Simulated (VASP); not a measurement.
## Run report: ZrN, geometry relaxation (part 1 of 2)

ZrN (Fm-3m, 2 atoms in the cell), computed with Kohn-Sham DFT of a periodic cell, PBE, VASP PAW PBE potentials, recommended, no spin polarisation (VASP 6.6.1).

The structure derives from an entry of the Crystallography Open Database.

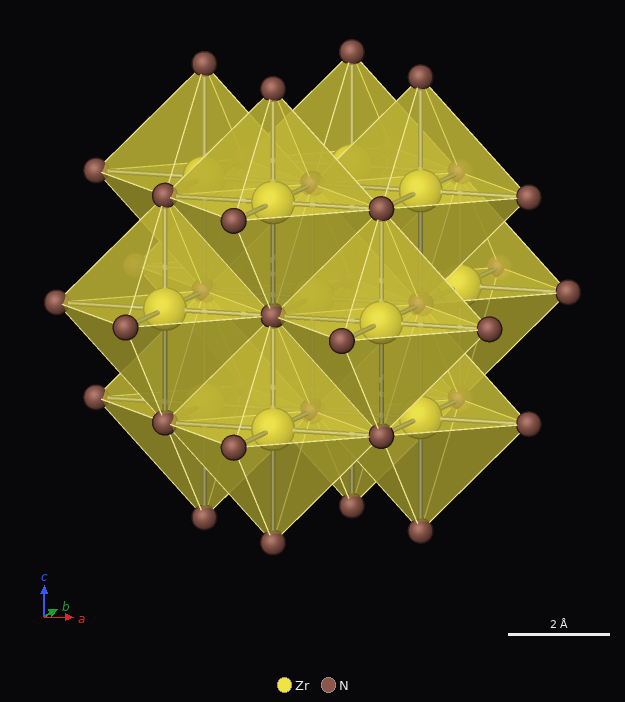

**Figure 1.** The input geometry (polyhedral view of the cell 4 times as large as that of the calculation, set on its symmetry axes, seen slightly off an axis; polyhedra are completed across the faces of the cell).

**INCAR**
```
  PREC = Accurate
  ENCUT = 520
  EDIFF = 1E-6
  ISMEAR = 0
  SIGMA = 0.1
  LREAL = F
  LASPH = T
  NELM = 120
  ALGO = Normal
  ISIF = 3
  LWAVE = F
  LCHARG = F
  GGA = PE
  IBRION = 2
  NSW = 90
  EDIFFG = -0.01
```

**KPOINTS**
```
Automatic mesh
0
Gamma
  10 10 10
```

**POSCAR**
```
ZrN
1.0
    0.0000000000      2.3000000000      2.3000000000
    2.3000000000      0.0000000000      2.3000000000
    2.3000000000      2.3000000000      0.0000000000
Zr N
1 1
Direct
    0.5000000000      0.5000000000      0.5000000000
    0.0000000000      0.0000000000      0.0000000000
```

Launch command:
```bash
cat potpaw_PBE.64/Zr_sv/POTCAR potpaw_PBE.64/N/POTCAR > POTCAR
mpirun -np 1 vasp_std > vasp.out
```

**OSZICAR**
```
N       E                     dE             d eps       ncg     rms          rms(c)
DAV:   1     0.116962483797E+03    0.11696E+03   -0.91770E+03  1128   0.139E+03
DAV:   2    -0.159176471145E+02   -0.13288E+03   -0.12631E+03  1360   0.364E+02
DAV:   3    -0.237235838039E+02   -0.78059E+01   -0.77168E+01  1968   0.797E+01
DAV:   4    -0.238379652321E+02   -0.11438E+00   -0.11434E+00  1308   0.754E+00
DAV:   5    -0.238398209487E+02   -0.18557E-02   -0.18556E-02  1688   0.819E-01    0.213E+01
DAV:   6    -0.204641839354E+02    0.33756E+01   -0.17753E+01  1392   0.336E+01    0.878E+00
DAV:   7    -0.203909653860E+02    0.73219E-01   -0.12140E+00  1468   0.861E+00    0.613E+00
DAV:   8    -0.203767002003E+02    0.14265E-01   -0.23124E-01  1308   0.434E+00    0.113E+00
DAV:   9    -0.203690173803E+02    0.76828E-02   -0.67282E-02  1408   0.169E+00    0.490E-01
DAV:  10    -0.203684675754E+02    0.54980E-03   -0.50939E-03  1292   0.765E-01    0.218E-01
DAV:  11    -0.203684646842E+02    0.28912E-05   -0.32837E-04  1356   0.211E-01    0.356E-02
DAV:  12    -0.203684606405E+02    0.40437E-05   -0.83598E-06  1508   0.283E-02    0.129E-02
DAV:  13    -0.203684602750E+02    0.36552E-06   -0.97968E-07   772   0.900E-03
   1 F= -.20368460E+02 E0= -.20366341E+02  d E =-.203685E+02
       N       E                     dE             d eps       ncg     rms          rms(c)
DAV:   1    -0.203725665456E+02   -0.41059E-02   -0.15109E-01  1144   0.461E+00    0.845E-01
DAV:   2    -0.203688235501E+02    0.37430E-02   -0.87079E-03  1172   0.114E+00    0.255E-01
DAV:   3    -0.203680946109E+02    0.72894E-03   -0.49530E-03  1640   0.641E-01    0.122E-01
DAV:   4    -0.203681681873E+02   -0.73576E-04   -0.83964E-05  1384   0.112E-01    0.674E-02
DAV:   5    -0.203682405852E+02   -0.72398E-04   -0.51552E-05  1792   0.426E-02    0.284E-02
DAV:   6    -0.203682668537E+02   -0.26268E-04   -0.30634E-05  1832   0.369E-02    0.457E-03
DAV:   7    -0.203682670456E+02   -0.19187E-06   -0.34055E-07   688   0.636E-03
   2 F= -.20368267E+02 E0= -.20366156E+02  d E =0.193229E-03
       N       E                     dE             d eps       ncg     rms          rms(c)
DAV:   1    -0.203702218298E+02   -0.19550E-02   -0.58198E-02  1144   0.287E+00    0.522E-01
DAV:   2    -0.203688090545E+02    0.14128E-02   -0.34281E-03  1160   0.713E-01    0.159E-01
DAV:   3    -0.203685269287E+02    0.28213E-03   -0.18861E-03  1644   0.397E-01    0.749E-02
DAV:   4    -0.203685487631E+02   -0.21834E-04   -0.31284E-05  1372   0.696E-02    0.413E-02
DAV:   5    -0.203685688240E+02   -0.20061E-04   -0.19435E-05  1760   0.261E-02    0.179E-02
DAV:   6    -0.203685729613E+02   -0.41373E-05   -0.11921E-05  1760   0.230E-02    0.286E-03
DAV:   7    -0.203685728763E+02    0.84965E-07   -0.14352E-07   612   0.398E-03
   3 F= -.20368573E+02 E0= -.20366457E+02  d E =-.112601E-03
```

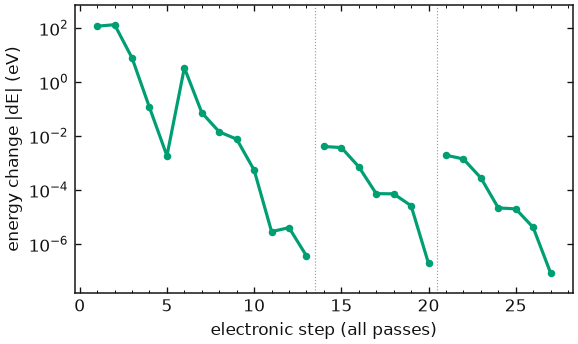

**Figure 2.** Convergence of the self-consistent field: energy change |dE| against the electronic step. Each stretch between dotted lines is the SCF of one geometry step of a relaxation. The 3 ionic steps take 7 to 13 electronic steps each. The density is held fixed in the first few steps, and dE rises again when its update begins.

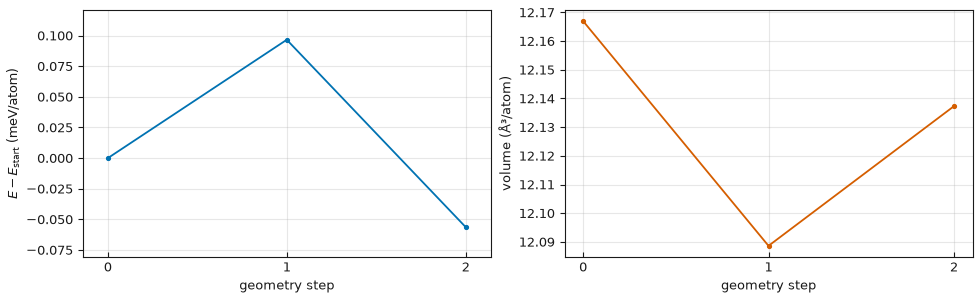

**Figure 3.** Progress of the relaxation, step by step (steps are counted from 0). No atom moves by more than 0.005 Å relative to the cell. Cell: a = b = c 4.600 → 4.596 Å (−0.1 %). Volume −0.2 %. The space group stays Fm-3m (No. 225). The energy falls by 0.1 meV per atom in 2 geometry steps. All forces vanish by symmetry, so only the cell relaxes.

**Parts of OUTCAR**
```
PREC = Accurate
   ENCUT = 520
   EDIFF = 1E-6
   ISMEAR = 0
   LREAL = F
   LASPH = T
   NELM = 120
   ISIF = 3
   GGA = PE
   IBRION = 2
   NSW = 90
   EDIFFG = -0.01

 ion  position               nearest neighbor table
   1  0.500  0.500  0.500-   2 2.30   2 2.30   2 2.30   2 2.30   2 2.30   2 2.30
   2  0.000  0.000  0.000-   1 2.30   1 2.30   1 2.30   1 2.30   1 2.30   1 2.30

  LATTYP: Found a face centered cubic cell.
 ALAT       =     4.6000000000

  Lattice vectors:

 A1 = (   0.0000000000,   2.3000000000,   2.3000000000)
 A2 = (   2.3000000000,   0.0000000000,   2.3000000000)
 A3 = (   2.3000000000,   2.3000000000,   0.0000000000)

Analysis of symmetry for initial positions (statically):
=====================================================================
 Subroutine PRICEL returns:
 Original cell was already a primitive cell.

 Routine SETGRP: Setting up the symmetry group for a
 face centered cubic supercell.

 Subroutine GETGRP returns: Found 48 space group operations
 (whereof 48 operations were pure point group operations)
 out of a pool of 48 trial point group operations.

The static configuration has the point symmetry O_h .

Analysis of symmetry for dynamics (positions and initial velocities):
=====================================================================
 Subroutine PRICEL returns:
 Original cell was already a primitive cell.

 Routine SETGRP: Setting up the symmetry group for a
 face centered cubic supercell.

 Subroutine GETGRP returns: Found 48 space group operations
 (whereof 48 operations were pure point group operations)
 out of a pool of 48 trial point group operations.

The dynamic configuration has the point symmetry O_h .

 Subroutine INISYM returns: Found 48 space group operations
 (whereof 48 operations are pure point group operations),
 and found     1 'primitive' translations

----------------------------------------------------------------------------------------

                                     Primitive cell

  volume of cell :      24.3340

  direct lattice vectors                    reciprocal lattice vectors
     0.000000000  2.300000000  2.300000000    -0.217391304  0.217391304  0.217391304
     2.300000000  0.000000000  2.300000000     0.217391304 -0.217391304  0.217391304
     2.300000000  2.300000000  0.000000000     0.217391304  0.217391304 -0.217391304

  length of vectors
     3.252691193  3.252691193  3.252691193     0.376532784  0.376532784  0.376532784

  position of ions in fractional coordinates (direct lattice)
     0.500000000  0.500000000  0.500000000
     0.000000000  0.000000000  0.000000000

  ion indices of the primitive-cell ions
   primitive index   ion index
                 1           1
                 2           2

----------------------------------------------------------------------------------------

 KPOINTS: Automatic mesh

Automatic generation of k-mesh.
 Grid dimensions read from file:
 generate k-points for:   10   10   10

 Generating k-lattice:

  Cartesian coordinates                     Fractional coordinates (reciprocal lattice)
    -0.021739130  0.021739130  0.021739130     0.100000000  0.000000000  0.000000000
     0.021739130 -0.021739130  0.021739130     0.000000000  0.100000000  0.000000000
     0.021739130  0.021739130 -0.021739130     0.000000000  0.000000000  0.100000000

  Length of vectors
     0.037653278  0.037653278  0.037653278

  Shift w.r.t. Gamma in fractional coordinates (k-lattice)
     0.000000000  0.000000000  0.000000000

 Subroutine IBZKPT returns following result:
 ===========================================

 Found     47 irreducible k-points:

 Following reciprocal coordinates:
            Coordinates               Weight
  0.000000  0.000000  0.000000      1.000000
  0.100000  0.000000  0.000000      8.000000
  0.200000  0.000000  0.000000      8.000000
  0.300000  0.000000  0.000000      8.000000
  0.400000  0.000000  0.000000      8.000000
  0.500000  0.000000  0.000000      4.000000
  0.100000  0.100000  0.000000      6.000000
  0.200000  0.100000  0.000000     24.000000
  0.300000  0.100000  0.000000     24.000000
  0.400000  0.100000  0.000000     24.000000
  0.500000  0.100000  0.000000     24.000000
 -0.400000  0.100000  0.000000     24.000000
 -0.300000  0.100000  0.000000     24.000000
 -0.200000  0.100000  0.000000     24.000000
 -0.100000  0.100000  0.000000     12.000000
  0.200000  0.200000  0.000000      6.000000
  0.300000  0.200000  0.000000     24.000000
  0.400000  0.200000  0.000000     24.000000
  0.500000  0.200000  0.000000     24.000000
 -0.400000  0.200000  0.000000     24.000000
 -0.300000  0.200000  0.000000     24.000000
 -0.200000  0.200000  0.000000     12.000000
  0.300000  0.300000  0.000000      6.000000
  0.400000  0.300000  0.000000     24.000000
 [... further k-points ...]
   k-points           NKPTS =     47   k-points in BZ     NKDIM =     47   number of bands    NBANDS=     12
   number of dos      NEDOS =    301   number of ions     NIONS =      2
   total plane-waves  NPLWV =  13824
   dimension x,y,z NGX =    24 NGY =   24 NGZ =   24
   dimension x,y,z NGXF=    48 NGYF=   48 NGZF=   48
   ions per type =               1   1
   NGX,Y,Z   is equivalent  to a cutoff of  12.27, 12.27, 12.27 a.u.
   NGXF,Y,Z  is equivalent  to a cutoff of  24.53, 24.53, 24.53 a.u.
 SYSTEM =  unknown system
   PREC   = accura    normal or accurate (medium, high low for compatibility)
   ISTART =      0    job   : 0-new  1-cont  2-samecut
   ICHARG =      2    charge: 1-file 2-atom 10-const
   ISPIN  =      1    spin polarized calculation?
   LNONCOLLINEAR =      F non collinear calculations
   LSORBIT =      F    spin-orbit coupling
   LASPH  =      T    aspherical Exc in radial PAW
   ENCUT  =  520.0 eV  38.22 Ry    6.18 a.u.   6.05  6.05  6.05*2*pi/ulx,y,z
   NELM   =    120;   NELMIN=  2; NELMDL= -5     # of ELM steps
   EDIFF  = 0.1E-05   stopping-criterion for ELM
   LREAL  =      F    real-space projection
   EDIFFG = -.1E-01   stopping-criterion for IOM
   NSW    =     90    number of steps for IOM
   IBRION =      2    ionic relax: 0-MD 1-quasi-New 2-CG
   NFREE  =      1    steps in history (QN), initial steepest desc. (CG)
   ISIF   =      3    stress and relaxation
   ISYM   =      2    0-nonsym 1-usesym 2-fastsym
   POTIM  = 0.5000    time-step for ionic-motion
   TEBEG  =    0.0;   TEEND  =   0.0 temperature during run
   PSTRESS=    0.0 pullay stress
   NELECT =      17.0000    total number of electrons
   NUPDOWN=      -1.0000    fix difference up-down
   EMIN   =  10.00;   EMAX   =-10.00  energy-range for DOS
   EFERMI =   0.00;   METHOD = LEGACY
   ISMEAR =     0;   SIGMA  =   0.10  broadening in eV -4-tet -1-fermi 0-gaus
   EFERMI_NEDOS =   21; number of points for ismear=-14 and -15
   IALGO  =     38    algorithm
   IMIX   =      4    mixing-type and parameters
     AMIX     =   0.40;   BMIX     =  1.00
     AMIX_MAG =   1.60;   BMIX_MAG =  1.00
  volume/ion in A,a.u.               =      12.17        82.11
  Fermi-wavevector in a.u.,A,eV,Ry     =   1.452624  2.745062 28.709889  2.110117
  Thomas-Fermi vector in A             =   2.569985
   LORBIT       =      0    0 simple, 1 ext, 2 COOP (PROOUT), +10 PAW based schemes
   GGA     = PE    functional components
   LHFCALC =     F    Hartree Fock is set to
   AEXX    =    0.0000 exact exchange contribution
   IVDW    =     0    specifies the selected vdW correction
   LEPSILON=     F    determine dielectric tensor
   LRPA    =     F    only Hartree local field effects (RPA)
 conjugate gradient relaxation of ions
 non-spin polarized calculation
 Gauss-broadening in eV      SIGMA  =   0.10
  energy-cutoff  :      520.00
  volume of cell :       24.33
 maximum number of plane-waves:       666
   NGX = 13   NGY = 13   NGZ = 13
```

Run time: the PBE cell relaxation behind this (2 atoms in its input) took 14 s on one MPI rank of Intel Xeon Platinum 8488C (Sapphire Rapids). The host was shared with other jobs, which can slow a run.
